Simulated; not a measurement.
# Phonon calculation, with input and output: SiO$_{2}$ (part 2 of 2)

SiO$_{2}$ (P6₃22, 12 atoms in the cell); DFT LDA, scalar-relativistic, plane waves, PAW, no spin polarisation; cutoff 420 eV, 6×6×4 k-mesh, fixed occupations. The structure derives from a Materials Project entry. It belongs to a series of runs on one base structure; here: phonon dispersion, density of states and thermodynamics.

Geometry of the input (Å; fractional positions):
```
5.0120  0.0000  0.0000
-2.5060  4.3405  0.0000
0.0000  0.0000  8.5397
Si 0.6667  0.3333  0.9370
Si 0.6667  0.3333  0.5630
Si 0.3333  0.6667  0.0630
Si 0.3333  0.6667  0.4370
O  -0.0000  0.4115  0.0000
O  0.4115  0.4115  0.5000
O  0.5885  0.0000  0.5000
O  0.5885  0.5885  0.0000
O  -0.0000  0.5885  0.5000
O  0.6667  0.3333  0.7500
O  0.3333  0.6667  0.2500
O  0.4115  0.0000  0.0000
```

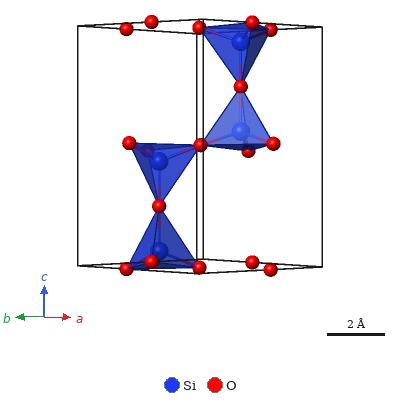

Figure 1. The input geometry (polyhedral view of the cell of the calculation, seen at an oblique angle; polyhedra are completed across the faces of the cell). An atom can appear more than once, as a periodic image.

### Log, continued
```
--- Phonons (Γ-DFPT): 6 representative perturbations + reference, on 76 of 144 k-points (Σ response iterations 24) ---
  k mesh reduced under 1 symmetry operation, with k and −k counted as one. Each operation leaves every solved perturbation unchanged. A smaller set is not considered because the run solves the response to a homogeneous field
  ASR residual: 2.709e-4 → 0.000e0 eV/Å²; symmetrization residual: 4.008e-6 eV/Å²
  ASR residual per site (eV/Å²): 8.61e-6 8.61e-6 8.61e-6 8.61e-6 7.47e-5 7.47e-5 7.78e-5 7.47e-5 7.47e-5 2.71e-4 2.71e-4 7.78e-5
  Γ frequencies (cm⁻¹): -19.98 -19.98 0.00 0.00 0.00 17.70 17.70 248.44 255.52 255.52 289.12 289.99 289.99 336.65 365.28 365.28 422.59 440.78 440.78 440.83 440.83 473.88 688.99 762.96 772.11 772.11 773.42 773.42 1095.97 1095.97 1096.85 1096.85 1107.74 1169.20 1190.14 1267.00
  ε∞ (high-frequency dielectric tensor):
        2.175959    -0.000000     0.000000
        0.000000     2.175959     0.000000
        0.000000     0.000000     2.192267
  softest optical mode at Γ: -19.98 cm⁻¹; the repairs (sum rule, projections) moved no ω² at Γ by more than (2.68 cm⁻¹)²
  Born effective charges Z* (e; rows j = field, columns β = displacement):
    site 0:
         3.32918   -0.30244    0.00000
         0.30244    3.32918    0.00000
         0.00000    0.00000    3.47055
    site 1:
         3.32918    0.30244    0.00000
        -0.30244    3.32918    0.00000
         0.00000    0.00000    3.47055
    site 2:
         3.32918    0.30244    0.00000
        -0.30244    3.32918    0.00000
         0.00000    0.00000    3.47055
    site 3:
         3.32918   -0.30244    0.00000
         0.30244    3.32918    0.00000
         0.00000    0.00000    3.47055
    site 4:
        -2.29651   -0.71065   -0.51283
        -0.71065   -1.47592   -0.29608
        -0.54814   -0.31647   -1.23874
    site 5:
        -2.29651    0.71065   -0.51283
         0.71065   -1.47592    0.29608
        -0.54814    0.31647   -1.23874
    site 6:
        -1.06563   -0.00000   -0.00000
        -0.00000   -2.70681   -0.59216
        -0.00000   -0.63294   -1.23874
    site 7:
        -2.29651    0.71065    0.51283
         0.71065   -1.47592   -0.29608
         0.54814   -0.31647   -1.23874
    site 8:
        -2.29651   -0.71065    0.51283
        -0.71065   -1.47592    0.29608
         0.54814    0.31647   -1.23874
    site 9:
        -0.99969    0.00000   -0.00000
         0.00000   -0.99969   -0.00000
        -0.00000   -0.00000   -3.22490
    site 10:
        -0.99969    0.00000   -0.00000
         0.00000   -0.99969   -0.00000
        -0.00000   -0.00000   -3.22490
    site 11:
        -1.06563   -0.00000    0.00000
        -0.00000   -2.70681    0.59216
         0.00000    0.63294   -1.23874
  Z* charge neutrality: 6.489e-5 e pre-enforcement
  k-mesh period / interband length: 30.1 Å / 1.00 Å = 30.19 at k = (0.0000, 0.0000, 0.0000), direct gap 5.482 eV — 14 or more, which is no proof of convergence
  optical modes at Γ without the LO–TO term, one row a degenerate level:
      ω (cm⁻¹)  modes    IR ((D/Å)²/amu)
        -19.98      2             0.0000
         17.70      2             0.0080
        248.44      1             0.0000
        255.52      2             0.0000
        289.12      1             0.0000
        289.99      2             0.0000
        336.65      1             0.0000
        365.28      2             4.2537
        422.59      1            17.7948
        440.78      2             0.0000
        440.83      2            26.6647
        473.88      1             0.0000
        688.99      1             0.0000
        762.96      1             0.0000
        772.11      2             8.2156
        773.42      2             0.0000
       1095.97      2             0.0000
       1096.85      2           116.3115
       1107.74      1            49.7487
       1169.20      1            18.7701
       1190.14      1             0.0000
       1267.00      1             0.0000
  optical modes at Γ + LO–TO along q̂ = [1.0000, 0.0000, 0.0000]:
      ω (cm⁻¹)  modes    IR ((D/Å)²/amu)
        -19.98      2             0.0000
         17.70      1             0.0040
         18.04      1             0.0013
        248.44      1             0.0000
        255.52      2             0.0000
        289.12      1             0.0000
        289.99      2             0.0000
        336.65      1             0.0000
        365.28      1             2.1268
        371.18      1             0.3081
        422.59      1            17.7948
        440.78      2             0.0000
        440.83      1            13.3324
        473.88      1             0.0000
        498.99      1             7.6121
        688.99      1             0.0000
        762.96      1             0.0000
        772.11      1             4.1078
        773.42      2             0.0000
        782.61      1             2.2923
       1095.97      2             0.0000
       1096.85      1            58.1558
       1107.74      1            49.7487
       1169.20      1            18.7701
       1190.14      1             0.0000
       1240.09      1            67.5128
       1267.00      1             0.0000
  optical modes at Γ + LO–TO along q̂ = [0.0000, 1.0000, 0.0000]:
      ω (cm⁻¹)  modes    IR ((D/Å)²/amu)
        -19.98      2             0.0000
         17.70      1             0.0040
         18.04      1             0.0013
        248.44      1             0.0000
        255.52      2             0.0000
        289.12      1             0.0000
        289.99      2             0.0000
        336.65      1             0.0000
        365.28      1             2.1268
        371.18      1             0.3081
        422.59      1            17.7948
        440.78      2             0.0000
        440.83      1            13.3324
        473.88      1             0.0000
        498.99      1             7.6121
        688.99      1             0.0000
        762.96      1             0.0000
        772.11      1             4.1078
        773.42      2             0.0000
        782.61      1             2.2923
       1095.97      2             0.0000
       1096.85      1            58.1558
       1107.74      1            49.7487
       1169.20      1            18.7701
       1190.14      1             0.0000
       1240.09      1            67.5128
       1267.00      1             0.0000
  optical modes at Γ + LO–TO along q̂ = [0.0000, 0.0000, 1.0000]:
      ω (cm⁻¹)  modes    IR ((D/Å)²/amu)
        -19.98      2             0.0000
         17.70      2             0.0080
        248.44      1             0.0000
        255.52      2             0.0000
        289.12      1             0.0000
        289.99      2             0.0000
        336.65      1             0.0000
        365.28      2             4.2537
        440.78      2             0.0000
        440.83      2            26.6647
        473.88      1             0.0000
        497.41      1             9.5405
        688.99      1             0.0000
        762.96      1             0.0000
        772.11      2             8.2156
        773.42      2             0.0000
       1095.97      2             0.0000
       1096.85      2           116.3115
       1147.69      1             2.6616
       1190.14      1             0.0000
       1267.00      1             0.0000
       1288.44      1            74.1115
--- Phonons (arbitrary-q DFPT): 3 irreducible q on the 3×3×1 mesh ---
  q = [0.0000, 0.0000, 0.0000] (star 1, of the zone-centre solve; hermiticity 8.58e-8, symmetrization 2.21e-8): -19.98 -19.98 -0.00 -0.00 -0.00 17.70 17.70 248.44 255.52 255.52 289.12 289.99 289.99 336.65 365.28 365.28 422.59 440.78 440.78 440.83 440.83 473.88 688.99 762.96 772.11 772.11 773.42 773.42 1095.97 1095.97 1096.85 1096.85 1107.74 1169.20 1190.14 1267.00
  q = [0.0000, 0.3333, 0.0000] (star 6, 21 solved perturbations in 2448 linear systems a pass and spin channel, the states on 144 of 144 k-point pairs; hermiticity 1.18e-7, symmetrization 2.63e-8): -48.93 72.48 72.66 110.80 113.50 176.34 187.44 226.34 242.22 266.77 283.36 322.04 331.08 339.97 350.57 374.38 382.27 405.19 410.36 421.17 489.21 562.75 621.03 727.13 769.51 788.29 792.79 806.76 1095.05 1095.89 1105.66 1111.94 1195.93 1197.81 1223.50 1249.81
  q = [0.3333, 0.3333, 0.0000] (star 2, 10 solved perturbations in 968 linear systems a pass and spin channel, the states on 144 of 144 k-point pairs; hermiticity 1.18e-7, symmetrization 2.15e-7): -51.43 139.65 139.65 181.45 181.45 206.45 215.74 238.39 238.39 249.41 249.41 257.87 313.22 363.16 371.29 371.29 377.56 397.53 397.53 398.39 543.08 543.08 645.20 645.20 782.36 782.36 809.84 825.94 1094.12 1095.07 1111.01 1111.01 1208.83 1208.83 1224.93 1224.93
  sum rule: each row above includes the acoustic sum rule's correction from the zone centre's row sums; it moved no ω² by more than (2.15 cm⁻¹)²
  mesh force constants: q→R imaginary residual 1.14e-16; ASR residual 2.709e-4 → 0.000e0 eV/Å²; symmetrization residual 6.395e-14 eV/Å²
  interpolated dispersion: 76 rows × 36 modes
  density of states and harmonic sums: on the 15×15×8 q-mesh, interpolated from the force constants of a 3×3×1 supercell (with the dipole–dipole term)
  largest difference from the sums on the solved wave vectors: F 2.18e-1 eV, S 3.01e-4 and C_V 8.16e-5 eV/K
  zero-point energy: 1.236167 eV/cell   skipped modes (ω ≤ 0): 88, of them read as no rigid motion or as one in doubt: 85 (4.900e-1 modes/cell left out, lowest -51.43 cm⁻¹)   left out of the sums: 1.37e-2 of the cell's modes: C_V's classical limit lies that fraction below 3 k_B per atom; for a crystal, a wire or a layer, F and S can be off by more, and a phonons.interpolated_qmesh denser along its periods is the remedy for the sampling
```

### File phthermo.tsv
```
# format = dft-phthermo/1
# interpolated_qmesh = 15 15 8
# force_constants_supercell = 3 3 1
# non_analytic_term = included (the dipole-dipole term of the run's Born effective charges and high-frequency dielectric tensor (where they are solved with the displacements' responses and are means over more operations than the force constants, of those that the k mesh gives, averaged as the force constants are; where they are of points inside a basis, what they differ from the k mesh's own by stays in what lies between the sampled wave vectors) is in the interpolated dynamical matrix, and no dipole-quadrupole or higher term is, so what lies between sampled wave vectors stays as converged as the mesh, the term itself as its tensors are in theirs, and near GAMMA the transverse optical and acoustic branches of a crystal with a site that is no centre of inversion can stay off; a row of a path at GAMMA holds the limit along its piece of the path (the whole path, where it does not jump; a piece that never leaves GAMMA stands at zero macroscopic field), a row of a mesh at GAMMA stands at zero macroscopic field with that point's weight, and on a cell with vacuum the term is the periodic stack's, or with phonons.isolated the sheet's or wire's own, and can move a branch further from a solve)
# zero_point_energy_ev = 1.2361665329e0
# n_skipped_modes = 88
# share_of_modes_left_out = 1.3657407407e-2
# vibrations_at_or_below_zero_n_entries = 85
# vibrations_at_or_below_zero_modes_per_cell = 4.9000000000e-1
# vibrations_at_or_below_zero_lowest_omega_inv_cm = -51.432
# rigid_motions_known_by = declared
# t_k	f_vib_ev	s_ev_per_k	c_v_ev_per_k
0.0000	1.2361665329e0	0.0000000000e0	0.0000000000e0
100.0000	1.2167460132e0	4.8799210047e-4	6.8326003154e-4
200.0000	1.1328209047e0	1.1897524089e-3	1.3720776006e-3
300.0000	9.8077635468e-1	1.8384005422e-3	1.8309820891e-3
400.0000	7.6764997610e-1	2.4121829175e-3	2.1547979885e-3
500.0000	5.0057511066e-1	2.9189303978e-3	2.3819764984e-3
600.0000	1.8578200693e-1	3.3681165125e-3	2.5409291876e-3
700.0000	-1.7143086207e-1	3.7687425856e-3	2.6535334293e-3
800.0000	-5.6661133652e-1	4.1286685210e-3	2.7349128402e-3
900.0000	-9.9602737387e-1	4.4544379380e-3	2.7950369360e-3
1000.0000	-1.4565391813e0	4.7513811824e-3	2.8404229655e-3
```

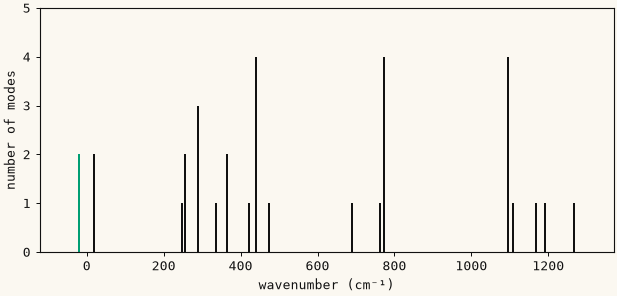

Figure 2. Optical phonons at the zone centre (no LO–TO term); neighbouring modes closer than 6 cm⁻¹ are counted in one stick, and imaginary ones are drawn at negative wavenumbers. 33 modes from 20i to 1267 cm⁻¹, 2 imaginary beyond 8i (20i, 20i cm⁻¹): the structure is unstable at the zone centre.

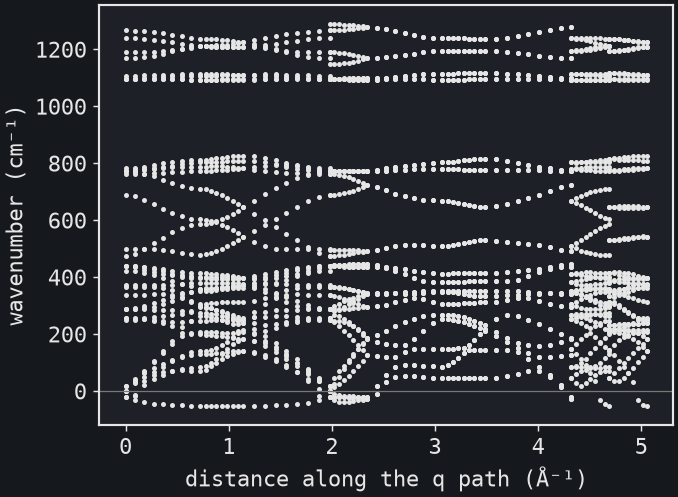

Figure 3. Phonon frequencies along the path of the input (imaginary ones negative). The highest is 1288 cm⁻¹; the lowest is 51i cm⁻¹, so the structure is dynamically unstable.

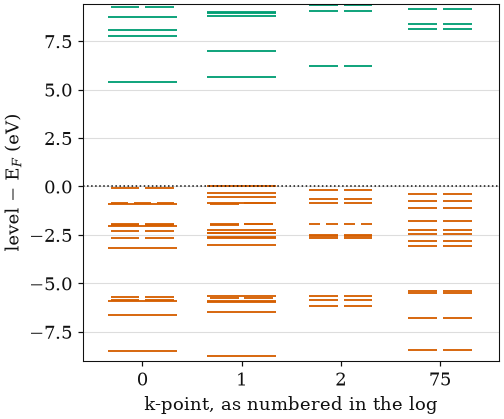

Figure 4. Kohn–Sham levels near the Fermi level (dotted) at the few k-points that the log prints; levels within 0.02 eV of each other stand side by side. Among these points the highest filled and lowest empty levels are 5.42 eV apart, which is the gap on the mesh.

The LDA phonon run behind this took 27 min (wall time) on 4 threads of Intel Xeon at 2.5 GHz (Skylake/Cascade Lake), with a peak memory of 2.7 GiB. The command was `dft run input.yaml --threads 4 --pin off --max-ram 12288MiB --backend cpu --events-out ev --progress --plain --runs-dir out`. The host was shared, so the time is rough. The program was a development build.
